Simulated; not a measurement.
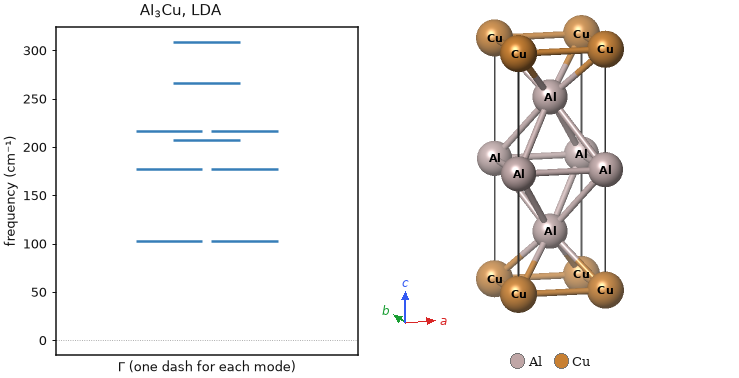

The plot gives the computed zone-centre optical phonon frequencies (the three acoustic modes are left out) for Al₃Cu, space group P4/mmm (No. 123). The conventional cell is drawn beside the plot.

Starting cell:
```xyz
4
Lattice="2.7428 0.0000 0.0000 0.0000 2.7428 0.0000 0.0000 0.0000 7.4466" Properties=species:S:1:pos:R:3 pbc="T T T"
Al    0.0000    0.0000    3.7233
Al    1.3714    1.3714    1.6462
Al    1.3714    1.3714    5.8004
Cu    0.0000    0.0000    0.0000
```

Computed with an electronic-structure code: harmonic phonon frequencies at the zone centre with atoms at rest in the given cell, without the long-range term of polar modes, the three translations left out, imaginary frequencies are negative; plane waves with PAW datasets, Γ-centred k mesh. Level: LDA, no spin polarisation.

wave cutoff 420 eV; k mesh 16×16×6; occupations Fermi–Dirac; smearing width 0.15 eV; volume relative to the relaxed cell 0.98; phonon method linear response.

Question: Are there unstable modes?

Answer: No frequency is imaginary, so the structure is stable to these displacements (zone-boundary modes weren't tested here).

Question: Where does the highest mode lie?

Answer: The highest mode lies at 309.0 cm⁻¹.

Caveats: metal sensitive to the k mesh.

The computed values:

```csv
frequency (cm⁻¹)
103.0
103.0
177.1
177.1
207.7
216.7
216.7
266.6
309.0
```

Timing: the LDA phonon run behind this took 4.1 min of wall time on one thread of AMD EPYC (Zen 3), with a peak memory of 1.3 GiB. Launch command: `dft run input.yaml --threads 1 --pin off --max-ram 3072MiB --backend cpu --events-out ev --progress --plain --runs-dir out`. The host was shared with other jobs. The program was a development build.
